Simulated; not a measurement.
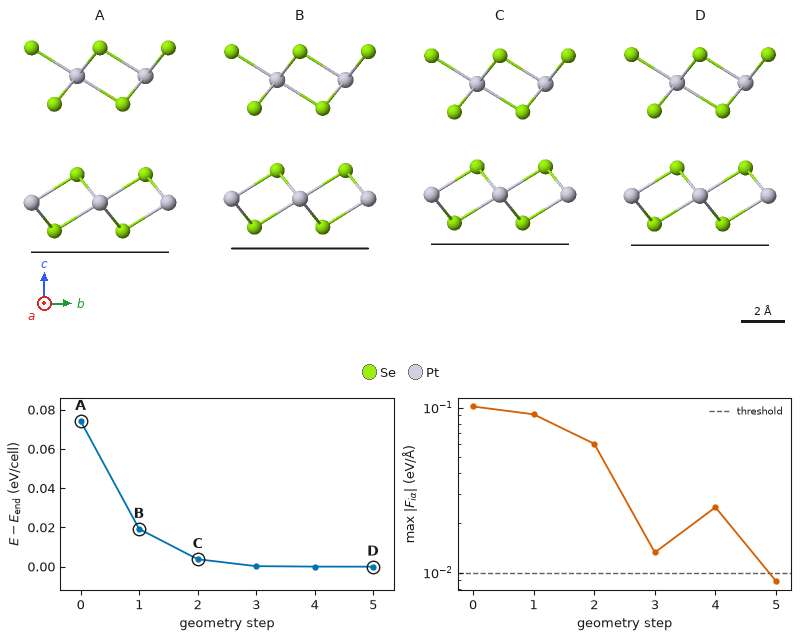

Frames of a constrained relaxation of a slab of composition PtSe$_{2}$, marked on the history of the run. Style: ball-and-stick. Shown: the 2 × 2 repeat of the cell, outlined in the plane, without the vacuum, along the a axis.

Case: bilayer, upper layer turned by 180 degrees and shifted by (0.333, 0.667).

The calculation used an electronic-structure code, DFT PBE+D3(BJ), scalar-relativistic, plane waves, PAW.

The input:
```yaml
crystal:
  lattice:
    - [3.7068661496, 0.0, 0.0]
    - [-1.8534330748, 3.210240254, 0.0]
    - [0.0, 0.0, 43.197713335]
  atoms:
    - { symbol: Se, position: [0.6666666667, 0.3333333333, 0.4004709277] }
    - { symbol: Pt, position: [0.0, 0.0, 0.4311372307] }
    - { symbol: Se, position: [0.3333333333, 0.6666666667, 0.4618035337] }
    - { symbol: Se, position: [0.6666666667, 0.3333333333, 0.5381964663] }
    - { symbol: Pt, position: [0.3333333333, 0.6666666667, 0.5688627693] }
    - { symbol: Se, position: [0.0, 0.0, 0.5995290723] }
  periodic: [true, true, false]
basis:
  ecutwfc: 420
kpoints:
  mp_grid: { grid: [12, 12, 1] }
  band_path:
    path:
      - [0, 0, 0]
      - [0.5, 0, 0]
      - [0.3333333333333, 0.3333333333333, 0]
      - [0, 0, 0]
    npoints: 8
hamiltonian:
  xc: pbe
  dispersion: d3bj
scf:
  occupations: { method: gaussian, width: 0.02 }
output:
  forces: true
  stress: true
  eigenvalues: true
relax:
  adjacent_minimum: "off"
  f_tol: 0.01
  max_steps: 50
  constraints: [{ sites: [0, 3], fix: xy }]
```

Run as
```bash
dft run input.yaml --threads 2 --pin off --max-ram 5120MiB --backend cpu --events-out ev --progress --plain --runs-dir out
```

Q: Describe the path.

A: After 5 geometry steps the energy has fallen by 74.3 meV per cell of the calculation. Largest force component: 0.1 eV/Å at the start, 0.0089 eV/Å at the end. The largest moves relative to the structure's centre, 0.32 Å, are those of Pt2 and Pt5. Pt2 goes along the normal (+c). By element the largest moves are Pt 0.32 Å, Se 0.32 Å. The cell doesn't change. Some distances before and after: Pt2–Se3 2.517 → 2.510 Å. From step 0 to 1: Pt and Se atoms move most (0.19 Å), energy −55.0 meV per cell of the calculation. From step 1 to 2: Se atoms move most (0.20 Å), energy −15.4 meV per cell of the calculation. From step 2 to 5: Se atoms move most (0.05 Å), energy −3.8 meV per cell of the calculation.

The PBE+D3(BJ) relaxation behind this (6 atoms in its input) took 6.9 min of wall time on 2 threads of Arm Neoverse N1, with a peak memory of 0.95 GiB. The host was shared, so the time is rough. The program was a development build.
